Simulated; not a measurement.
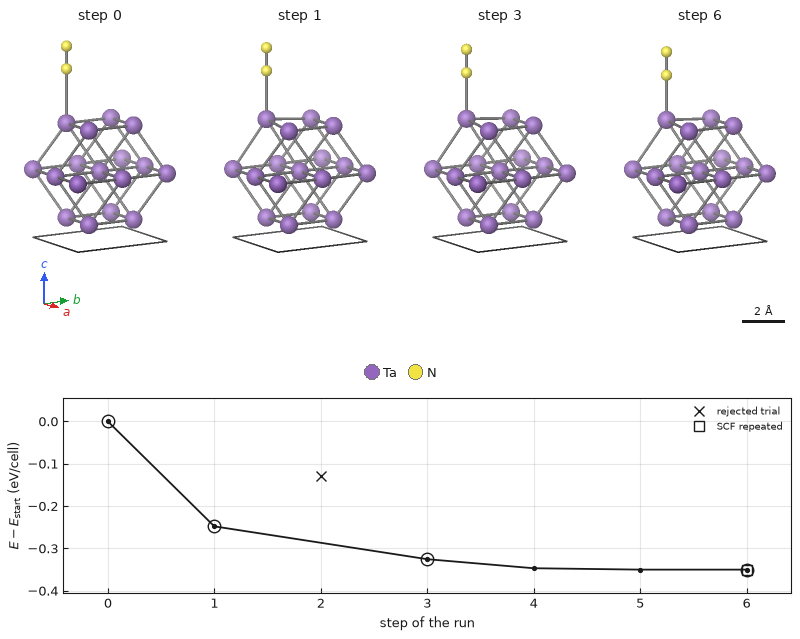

Frames of a constrained relaxation of a slab of composition Ta6N (cut from the Im-3m phase), marked on the history of the run. Style: ball-and-stick. Shown: the cell of the calculation, outlined in the plane, without the vacuum, slightly off an axis.

Case: N2 put at a top Ta site. The slab is the (1 1 0) face of Ta with N2 on it. 4 atoms are held fixed.

The calculation used DFT PBE+D3(BJ), scalar-relativistic, plane waves, PAW. (plane-wave cutoff 420 eV; k-point mesh 6 × 6 × 1; occupations gaussian; smearing width 0.1 eV; no spin polarisation; dipole correction; atoms relaxed in a fixed cell; force threshold 0.03 eV/Å; at most 70 steps)

**Describe the path.**

An N atom moves most: 0.30 Å along the normal (−c). By element the largest moves are N 0.30 Å, Ta 0.16 Å. The lattice vectors keep their values. Some distances before and after: N–Ta 2.620 → 2.159 Å, Ta–Ta 2.804 → 2.942 Å, Ta–Ta 3.250 → 3.369 Å, N–N 1.100 → 1.123 Å. Bond angles that change, for instance: Ta–Ta–Ta 180.0° → 172.4°, Ta–Ta–Ta 109.8° → 113.2°, Ta–Ta–Ta 70.2° → 73.4°. After 4 accepted moves (6 points after the start) the energy has fallen by 0.350 eV per cell of the calculation. The largest force component left free by the constraints goes from 1.9 to 0.013 eV/Å. The line search rejected the trial step at point 2 of the run, counted from 0. 1 step only repeated the SCF at the same geometry. From step 0 to 1: a Ta atom moves most (0.20 Å), energy −0.248 eV per cell of the calculation. From step 1 to 3: an N atom moves most (0.10 Å), energy −77.5 meV per cell of the calculation. From step 3 to 6: N atoms move most (0.12 Å), energy −24.6 meV per cell of the calculation.

```csv
step,"E − E(0), meV/atom","largest force component, eV/Å",note
0,0.00,1.9179,
1,-17.69,1.4453,
2,-9.24,2.8852,rejected
3,-23.23,0.3403,
4,-24.76,0.2340,
5,-24.99,0.0126,
6,-24.99,0.0127,"same geometry, SCF repeated"
```

Limits of the set-up: the periodic images lie only 5.7 Å apart, so the values are limited by the cell's size.

Cost: the PBE+D3(BJ) relaxation behind this (14 atoms in its input) needed 4 min of wall time on 4 threads of Intel Xeon Platinum 8259CL (Skylake/Cascade Lake), with a peak memory of 2.1 GiB. Command: `dft run input.yaml --threads 4 --pin off --max-ram 10240MiB --backend cpu --events-out ev --progress --plain --runs-dir out`. The host was shared with other jobs. The program was a development build.
